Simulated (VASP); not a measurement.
**A series of single points on CdSe**

System: CdSe (2 atoms in the cell).
Method: Kohn-Sham DFT of a periodic cell, PBEsol, VASP PAW PBE potentials, recommended, no spin polarisation (VASP 6.6.1).

The 7 runs differ only in the geometry, by an even scaling of the cell at fixed fractional positions. The structure derives from a Materials Project entry.

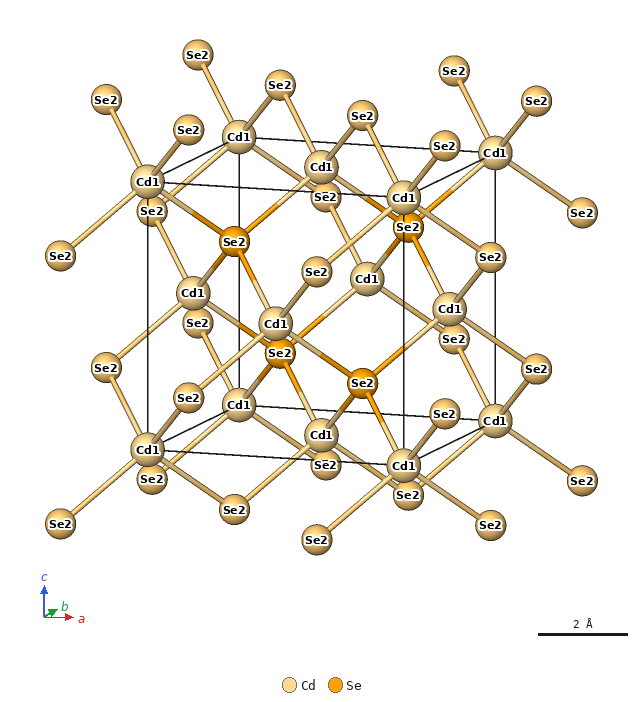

Figure 1. The structure of run 4 (ball-and-stick view of the cell 4 times as large as that of the calculation, set on its symmetry axes, seen slightly off an axis; neighbours outside the cell are drawn fainter; atoms are numbered from 1 in the order of the input).

### INCAR of run 4
```
SYSTEM = CdSe
PREC = Accurate
ENCUT = 520
EDIFF = 1E-7
ISMEAR = -1
SIGMA = 0.05
LREAL = .FALSE.
LASPH = .TRUE.
NELM = 80
ALGO = Normal
ISIF = 2
LWAVE = .FALSE.
LCHARG = .FALSE.
GGA = PS
NBANDS = 16
```

### KPOINTS of run 4
```
regular mesh
0
G
  8 8 8
  0 0 0
```

### POSCAR of run 4
```
CdSe
1.0
    0.0000000000      3.0702711986      3.0702711986
    3.0702711986      0.0000000000      3.0702711986
    3.0702711986      3.0702711986      0.0000000000
Cd Se
1 1
Direct
    0.0000000000      0.0000000000      0.0000000000
    0.2500000000      0.2500000000      0.2500000000
```

Command:
```bash
cat potpaw_PBE.64/Cd/POTCAR potpaw_PBE.64/Se/POTCAR > POTCAR
mpirun -np 1 vasp_std > vasp.out
```

Run 6 differs from it as follows:
```diff
-    0.0000000000      3.0702711986      3.0702711986
-    3.0702711986      0.0000000000      3.0702711986
-    3.0702711986      3.0702711986      0.0000000000
+    0.0000000000      3.1106741371      3.1106741371
+    3.1106741371      0.0000000000      3.1106741371
+    3.1106741371      3.1106741371      0.0000000000
```

### Results, with one run withheld

| run | volume per atom (Å³) | free energy per atom, from the lowest run given (meV) | pressure (GPa) | gap on the mesh (eV) |
| --- | --- | --- | --- | --- |
| 1 | 27.206 | 7.42 | 2.25 | 0.55 |
| 2 | 27.784 | 1.57 | 0.99 | 0.51 |
| 3 | 28.363 | 0.00 | −0.12 | 0.47 |
| 4 | 28.942 | 2.23 | −1.11 | 0.43 |
| 5 | 29.521 | 7.85 | −1.99 | 0.39 |
| 6 | 30.100 | ? | ? | ? |
| 7 | 30.679 | 27.74 | −3.47 | 0.31 |

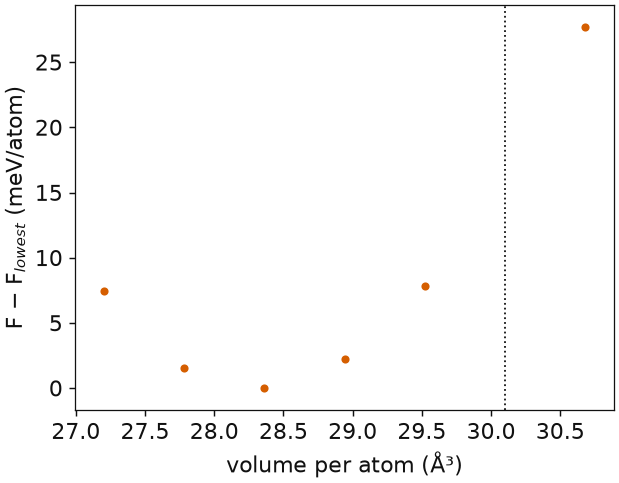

Figure 2. Free energy per atom of the runs given; the dotted line marks run 6.

Estimate the energy of run 6 from the others.

A cubic polynomial in V^(−2/3) (the Birch–Murnaghan form), fitted to the 6 runs given, misses them by under 0.01 meV per atom. With x = V^(−2/3) − 0.10665 Å⁻², it reads F = 0.91641 − 1825.3 x + 8.8234e+05 x² + 3.4484e+06 x³ (meV per atom). At run 6 it gives 16.46 meV per atom, and the run itself gives 16.46. The slope of the fit gives a pressure −dF/dV of −2.77 GPa there, and the run prints −2.77 GPa. The fit has its minimum at 28.301 Å³ per atom, where V d²F/dV² gives 52.1 GPa: the bulk modulus at this level, since symmetry fixes the shape and the positions. The gap on the mesh goes, without turning, from 0.55 eV in run 1 to 0.31 eV in run 7; run 6 has 0.35 eV. These are gaps of this functional on this mesh, which can miss the band edges; they aren't the measured gap.

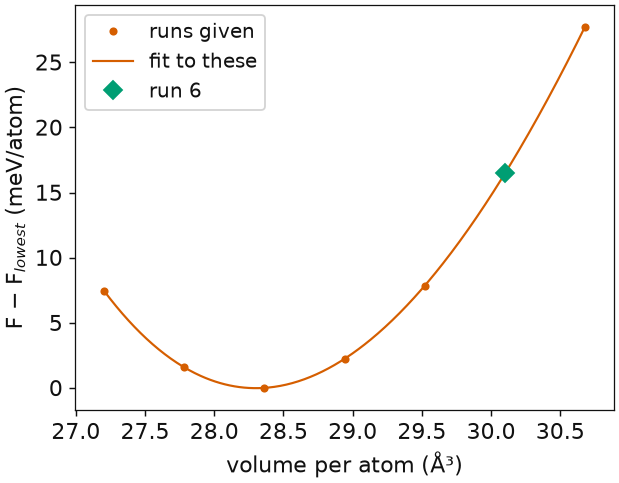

Figure 3. The fit and the withheld run.

### OSZICAR and lines of OUTCAR (run 6)
```
N       E                     dE             d eps       ncg     rms          rms(c)
DAV:   1     0.105300616281E+03    0.10530E+03   -0.86451E+03   944   0.995E+02
DAV:   2    -0.241468651742E+01   -0.10772E+03   -0.10159E+03  1088   0.241E+02
DAV:   3    -0.651479480869E+01   -0.41001E+01   -0.40928E+01  1088   0.494E+01
DAV:   4    -0.653236139375E+01   -0.17567E-01   -0.17566E-01  1216   0.323E+00
DAV:   5    -0.653247019799E+01   -0.10880E-03   -0.10880E-03  1072   0.221E-01    0.512E+00
DAV:   6    -0.616738367123E+01    0.36509E+00   -0.59318E-01  1352   0.932E+00    0.425E+00
DAV:   7    -0.614592467665E+01    0.21459E-01   -0.11798E-01  1088   0.233E+00    0.198E+00
DAV:   8    -0.614445783617E+01    0.14668E-02   -0.11384E-02  1088   0.127E+00    0.205E-01
DAV:   9    -0.614439405359E+01    0.63783E-04   -0.12648E-03  1112   0.448E-01    0.452E-02
DAV:  10    -0.614442106452E+01   -0.27011E-04   -0.13760E-04  1104   0.147E-01    0.400E-02
DAV:  11    -0.614445009845E+01   -0.29034E-04   -0.49307E-05  1136   0.491E-02    0.182E-02
DAV:  12    -0.614444961771E+01    0.48074E-06   -0.13679E-06  1096   0.131E-02    0.100E-02
DAV:  13    -0.614444981818E+01   -0.20048E-06   -0.11811E-06  1152   0.604E-03    0.415E-03
DAV:  14    -0.614444985314E+01   -0.34960E-07   -0.55427E-08   968   0.234E-03
   1 F= -.61444499E+01 E0= -.61443834E+01  d E =-.132928E-03
[... from OUTCAR:]
  free energy    TOTEN  =        -6.14444985 eV
  energy without entropy =       -6.14431693  energy(sigma->0) =       -6.14438339
 E-fermi :   0.5154     XC(G=0):  -8.7930     alpha+bet : -6.0103
  free  energy   TOTEN  =        -6.1444498531 eV
  energy  without entropy=       -6.1443169250  energy(sigma->0) =       -6.14438339
```

Wall times with 2 atoms in the input: PBEsol single point, 17 s; PBEsol equation of state (5 runs), 16 to 24 s each. They ran on one MPI rank of AMD EPYC 9R45 (Zen 5). This isn't a like-for-like benchmark. The hosts were shared, so the times are rough.
